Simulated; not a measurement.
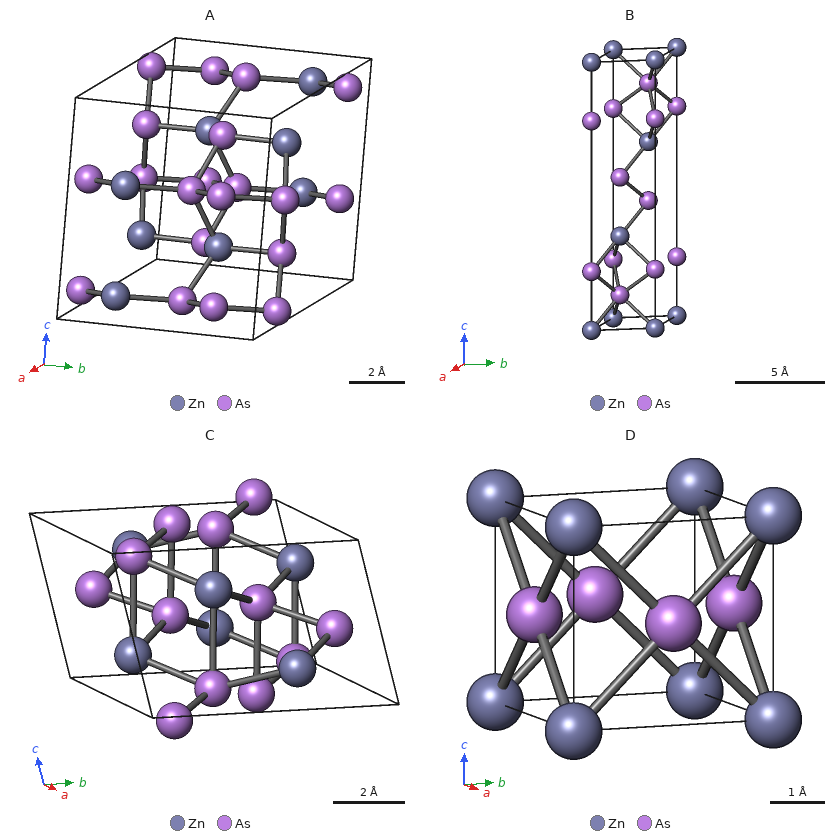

Four structures of ZnAs2, each relaxed to rest (conventional cells in solid outline, small ones repeated, each panel with its own scale). Method: DFT PBE, scalar-relativistic, plane waves, PAW, without spin polarisation.

Give the type and space group of each panel.

Answer. A: 24 atoms a cell on a primitive monoclinic lattice, P2_1/c; B: 9 atoms a cell on a rhombohedral (trigonal R) lattice, R-3m; C: 12 atoms a cell on a base-centred monoclinic lattice, C2/c; D: 3 atoms a cell on a primitive tetragonal lattice, P4/mmm.

Rank them by energy, lowest first.

Answer. A, then C (+250 meV/atom), B (+337 meV/atom) and D (+356 meV/atom), energies at zero smearing.

Collect the results in a table.

Answer.
| panel | structure | E − E(lowest) (meV/atom) | volume (Å³/atom) | gap (eV) |
| --- | --- | --- | --- | --- |
| A | P2_1/c | 0 | 24.2 | 0.23 |
| C | C2/c | 250 | 18.9 | metal |
| B | R-3m | 337 | 19.8 | metal |
| D | P4/mmm | 356 | 20.3 | metal |

Some of these may be structure types tried for this composition rather than known phases, and the most stable form need not be among them. Gaps are taken on the k-mesh, the band path or extra points of each run.

Cost: 4 timed runs behind this (PBE cell relaxation; inputs of 3 to 24 atoms) took 47 s to 12 min of wall time each, on 1 to 4 threads of various AMD EPYC, Arm Neoverse and Intel Xeon processors. Launch command of the longest: `dft run input.yaml --threads 4 --pin off --max-ram 10240MiB --backend cpu --events-out ev --progress --plain --runs-dir out`. The hosts were shared, and the program was a development build.
